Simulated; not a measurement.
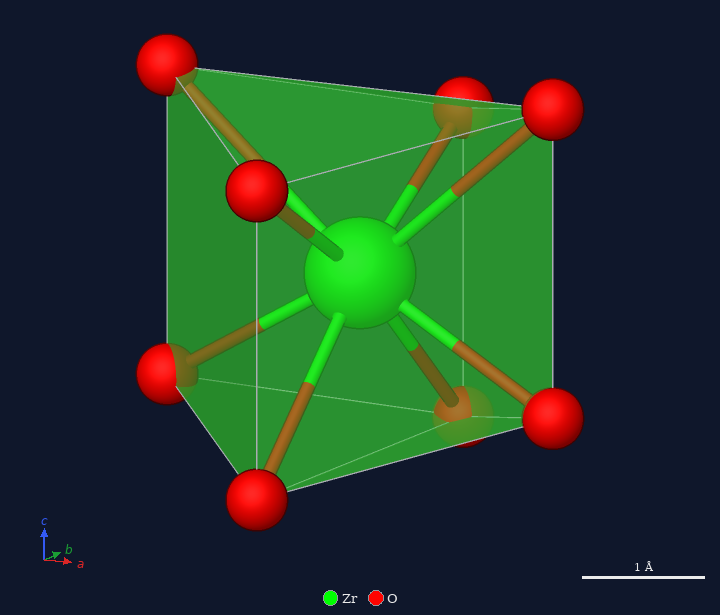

Coordination of Zr in ZrO2 (P4_2/nmc). Shape measures S are computed against regular polyhedra or, for capped shapes, the nearer of the equal-edge and equal-bond forms. Source: the end point of a relaxation at fixed volume with the program, DFT PBE, scalar-relativistic, plane waves, PAW.

> What geometry does the central atom have?

ZrO8: a clearly distorted cube (coordination number 8, S = 1.38; next best triangular dodecahedron, S = 4.7).

> Does the central atom sit at the centroid of its ligands?

Yes, to within 0.01 Å; the site symmetry is -4m2.

> How long are the bonds?

4 × Zr–O 2.08 Å and 4 × Zr–O 2.38 Å. The next neighbour, not counted, lies at 3.59 Å.

Run time: a run of the PBE fixed-volume relaxation behind this (6 atoms in its input) took 23 s (wall time) on one thread of Arm Neoverse V2. The host was shared, and the program was a development build.
